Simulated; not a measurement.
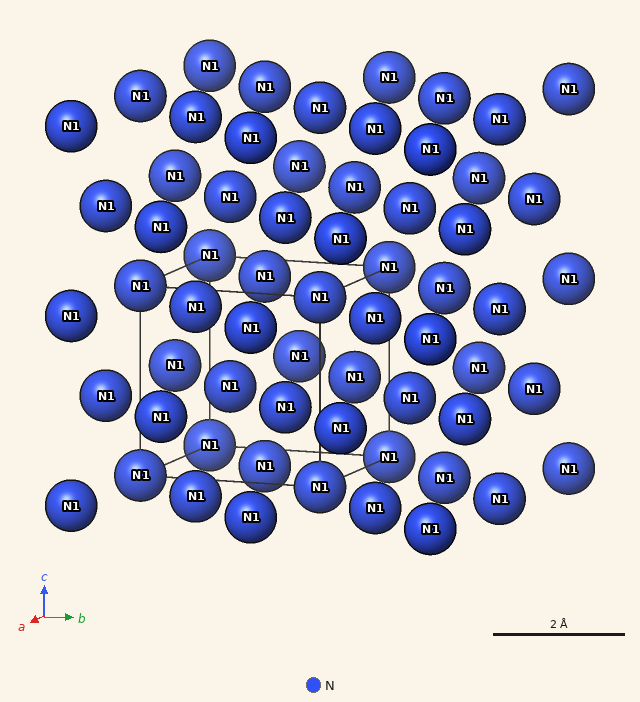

Fig. 1: The input geometry of the first run (ball-and-stick view of the cell 4 times as large as that of the calculation, set on its symmetry axes, repeated 2 × 2 × 2, seen slightly off an axis; atoms are numbered from 1 in the order of the input).

# Two runs on N

System: N (Fm-3m, 1 atom in the cell).
Method of the first run: DFT PBE+D3(BJ), scalar-relativistic, plane waves, PAW, no spin polarisation.

The structure derives from a Materials Project entry. Text and figures count atoms from 1; the logs count them from 0 in places.

**Input file, the first run**
```yaml
crystal:
  lattice:
    - [0.0, 1.4761181795, 1.4761181795]
    - [1.4761181795, 0.0, 1.4761181795]
    - [1.4761181795, 1.4761181795, 0.0]
  atoms:
    - { symbol: "N", position: [0.0, 0.0, 0.0] }
basis:
  ecutwfc: 420
kpoints:
  mp_grid: { grid: [26, 26, 26] }
hamiltonian:
  xc: pbe
  dispersion: d3bj
scf:
  occupations: { method: gaussian, width: 0.15 }
output:
  forces: true
  stress: true
  eigenvalues: true
```

Command:
```bash
dft run input.yaml --threads 1 --pin off --max-ram 1228MiB --backend cpu --events-out ev --progress --plain --runs-dir out
```

Hardware: 1 thread of an x86-64 CPU, shared host.

**Output, shortened to warnings, some set-up lines, iterations and results (the first run)**
```
WARN: dispersion: an atom stands within reach of a switch of its C6 between two reference coordination numbers of its element: through that C6 alone, e_disp changes by 0.025 eV or more while the distances to its neighbours run over a stretch of 0.05 Å that contains this geometry (sites counted from 0 in the run's list of atoms or, in a supercell that it derives, in that cell's: here a list of 1) …
Basis set: ecut = 420 eV, 137 PW (Γ), exchange–correlation on 30×30×30 points (8 copies of the dense FFT grid, shifted against one another)
Symmetry: 48 space group operations
k-points: 511 of 17576
Initial density: superposition of atomic densities (neutral atoms: chi_scale 0, normalization atom), corrected by the library's trained network
[...]
SCF iter   1: F=—  HF=-379.510171 eV  |F-HF|=—  |Δ(HF+E_count)|=         —  Δρ=2.97e-3  dr2=2.58e-4  ethr=1.77e-3  ⟨swp⟩=5.0  Hψ=25511  notcnv=0
SCF iter   2: F=—  HF=-379.510026 eV  |F-HF|=—  |Δ(HF+E_count)|=   1.45e-4  Δρ=2.26e-3  dr2=1.80e-4  ethr=5.16e-6  ⟨swp⟩=1.7  Hψ=8372  notcnv=0
SCF iter   3: F=—  HF=-379.510079 eV  |F-HF|=—  |Δ(HF+E_count)|=   5.37e-5  Δρ=1.61e-3  dr2=8.86e-5  ethr=3.60e-6  ⟨swp⟩=2.1  Hψ=4612  notcnv=0
SCF iter   4: F=—  HF=-379.510058 eV  |F-HF|=—  |Δ(HF+E_count)|=   2.10e-5  Δρ=1.07e-3  dr2=4.09e-5  ethr=1.77e-6  ⟨swp⟩=1.0  Hψ=3346  notcnv=0
SCF iter   5: F=-379.510040 eV  HF=-379.510040 eV  |F-HF|=2.44e-8  |Δ(HF+E_count)|=   1.81e-5  Δρ=3.67e-5  dr2=4.07e-8  ethr=8.18e-7  ⟨swp⟩=2.0  Hψ=4416  notcnv=0
SCF iter   6: F=-379.510040 eV  HF=-379.510040 eV  |F-HF|=7.59e-9  |Δ(HF+E_count)|=   7.25e-9  Δρ=1.89e-5  dr2=1.35e-8  ethr=8.13e-10  ⟨swp⟩=3.0  Hψ=13482  notcnv=0
SCF 1 converged in 6 iterations: F = -379.510040 eV  dr2 = 1.35e-8
SCF converged after 6 iterations
Free energy (F): -379.510040 eV
Harris-Foulkes:  -379.510040 eV  (|F-HF|=7.59e-9)
Internal energy: -379.503435 eV  (E = F + TS)
E sigma→0 (E₀):  -379.506738 eV
Entropy (-TS):   -0.006606 eV (-6.606 meV/atom)
Fermi energy:    11.043464 eV
--- Per-component energies (eV) ---
  E_band       = 13.721973
  E_kinetic    = 122.160381
  E_local      = -107.443582  (includes V_loc(G=0)·N_el)
  E_nonlocal   = 48.310247
  E_hartree    = 20.933924
  E_xc         = -58.673068
  E_vxc        = -74.544949  (∫ρ·V_xc dr)
  E_paw        = -125.065396  (= ΣΔE_a)
  E_vpaw       = -16.629074  (= ΣTr[D̂ρ^β])
  E_aug_tail   = 0.000077  (compensation charges beyond the density's cutoff)
  E_ewald      = -279.535496
  E_disp       = -0.190521  (pairwise vdW)
  E_smearing   = -0.006606  (= −TS)
  E_closure    = 0.000000  (closes the sum)
  Σ components = -379.510040   (vs F -379.510040, Δ=0.00e0)
--- Forces (eV/Å), atoms counted from 1 ---
  atom   1  N     -0.00000000     0.00000000     0.00000000
  max |Σ_I F_I| component: 6.68e-33 eV/Å
--- Stress (GPa, compression-positive) ---
       45.074954      -0.000000      -0.000000
        0.000000      45.074954      -0.000000
       -0.000000       0.000000      45.074954
  P = ⅓ Tr σ = 45.0750 GPa (450.750 kbar)
```

For the second run the input was changed thus:
```diff
-    - [0.0, 1.4761181795, 1.4761181795]
-    - [1.4761181795, 0.0, 1.4761181795]
+    - [0.0, 1.4761181795, 1.55380861]
+    - [1.4761181795, 0.0, 1.55380861]
```

What does this change do to the results?

With the same functional and potentials, the second run lies 84.7 meV per atom lower. The pressure goes from 45.07 to 23.16 GPa. The volume per atom goes from 6.43 to 6.77 Å³. The number of SCF iterations is the same. The irreducible k-points go from 511 to 1330.

**Output, shortened to warnings, some set-up lines, iterations and results (the second run)**
```
Basis set: ecut = 420 eV, 137 PW (Γ), exchange–correlation on 30×30×30 points (8 copies of the dense FFT grid, shifted against one another)
Symmetry: 16 space group operations
k-points: 1330 of 17576
Initial density: superposition of atomic densities (neutral atoms: chi_scale 0, normalization atom), corrected by the library's trained network
[...]
SCF iter   1: F=—  HF=-379.594887 eV  |F-HF|=—  |Δ(HF+E_count)|=         —  Δρ=2.39e-3  dr2=1.24e-4  ethr=1.77e-3  ⟨swp⟩=5.0  Hψ=65989  notcnv=0
SCF iter   2: F=—  HF=-379.594747 eV  |F-HF|=—  |Δ(HF+E_count)|=   1.40e-4  Δρ=2.00e-3  dr2=1.45e-4  ethr=2.49e-6  ⟨swp⟩=2.0  Hψ=22578  notcnv=0
SCF iter   3: F=—  HF=-379.594743 eV  |F-HF|=—  |Δ(HF+E_count)|=   3.51e-6  Δρ=9.60e-4  dr2=2.98e-5  ethr=2.49e-6  ⟨swp⟩=1.4  Hψ=9696  notcnv=0
SCF iter   4: F=—  HF=-379.594758 eV  |F-HF|=—  |Δ(HF+E_count)|=   1.48e-5  Δρ=2.42e-4  dr2=1.99e-6  ethr=5.96e-7  ⟨swp⟩=2.2  Hψ=11948  notcnv=0
SCF iter   5: F=—  HF=-379.594757 eV  |F-HF|=—  |Δ(HF+E_count)|=   6.96e-7  Δρ=8.22e-5  dr2=2.57e-7  ethr=3.98e-8  ⟨swp⟩=1.3  Hψ=9417  notcnv=0
SCF iter   6: F=-379.594757 eV  HF=-379.594757 eV  |F-HF|=1.40e-8  |Δ(HF+E_count)|=   1.03e-7  Δρ=2.38e-5  dr2=2.25e-8  ethr=2.00e-9  ⟨swp⟩=5.2  Hψ=43686  notcnv=0
SCF 1 converged in 6 iterations: F = -379.594757 eV  dr2 = 2.25e-8
SCF converged after 6 iterations
Free energy (F): -379.594757 eV
Harris-Foulkes:  -379.594757 eV  (|F-HF|=1.40e-8)
Internal energy: -379.588219 eV  (E = F + TS)
E sigma→0 (E₀):  -379.591488 eV
Entropy (-TS):   -0.006538 eV (-6.538 meV/atom)
Fermi energy:    10.087411 eV
--- Per-component energies (eV) ---
  E_band       = 10.219220
  E_kinetic    = 120.960435
  E_local      = -112.598596  (includes V_loc(G=0)·N_el)
  E_nonlocal   = 48.177641
  E_hartree    = 22.115148
  E_xc         = -58.282303
  E_vxc        = -74.011926  (∫ρ·V_xc dr)
  E_paw        = -124.991988  (= ΣΔE_a)
  E_vpaw       = -16.537328  (= ΣTr[D̂ρ^β])
  E_aug_tail   = 0.000069  (compensation charges beyond the density's cutoff)
  E_ewald      = -274.781870
  E_disp       = -0.186756  (pairwise vdW)
  E_smearing   = -0.006538  (= −TS)
  E_closure    = 0.000000  (closes the sum)
  Σ components = -379.594757   (vs F -379.594757, Δ=0.00e0)
--- Forces (eV/Å), atoms counted from 1 ---
  atom   1  N      0.00000000    -0.00000000     0.00000000
  max |Σ_I F_I| component: 2.47e-32 eV/Å
--- Stress (GPa, compression-positive) ---
       15.815473       0.000000       0.000000
        0.000000      15.815473       0.000000
        0.000000       0.000000      37.844029
  P = ⅓ Tr σ = 23.1583 GPa (231.583 kbar)
```

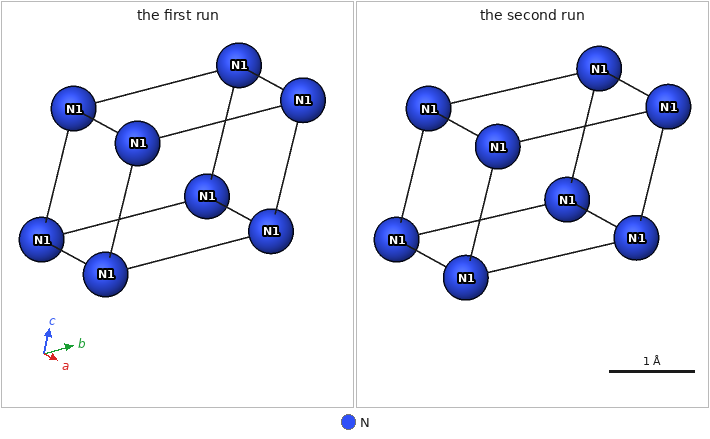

Fig. 2: The two input geometries at one scale (ball-and-stick view of the cell of the calculation, seen slightly off an axis). The atoms keep their places relative to the cell (all moves are under 0.005 Å). Cell: a = b 2.088 → 2.143 Å (+2.7 %), c stays at 2.088 Å, α 60.0° → 60.9°, β 60.0° → 60.9°, γ 60.0° → 58.3°. Volume +5.3 %.

**The two runs side by side**

| quantity | the first run | the second run |
| --- | --- | --- |
| outcome | converged | converged |
| free energy per atom (eV) | −379.5100 | −379.5948 |
| energy per atom, smearing taken to zero (eV) | −379.5067 | −379.5915 |
| gap on the mesh (eV) | 0.00 | 0.00 |
| pressure (GPa) | 45.07 | 23.16 |
| volume per atom (Å³) | 6.43 | 6.77 |
| largest force (eV/Å) | 0.000 | 0.000 |
| SCF iterations | 6 | 6 |
| irreducible k-points | 511 | 1330 |
| plane waves at Γ | 137 | 137 |
| wall time (shared host) | 3 s | 10 s |

For both runs: The cell holds an odd number of electrons but the run has no spin polarisation. For the first run: The cell is under a pressure of 45 GPa at this level, so it is not at its volume of zero pressure.
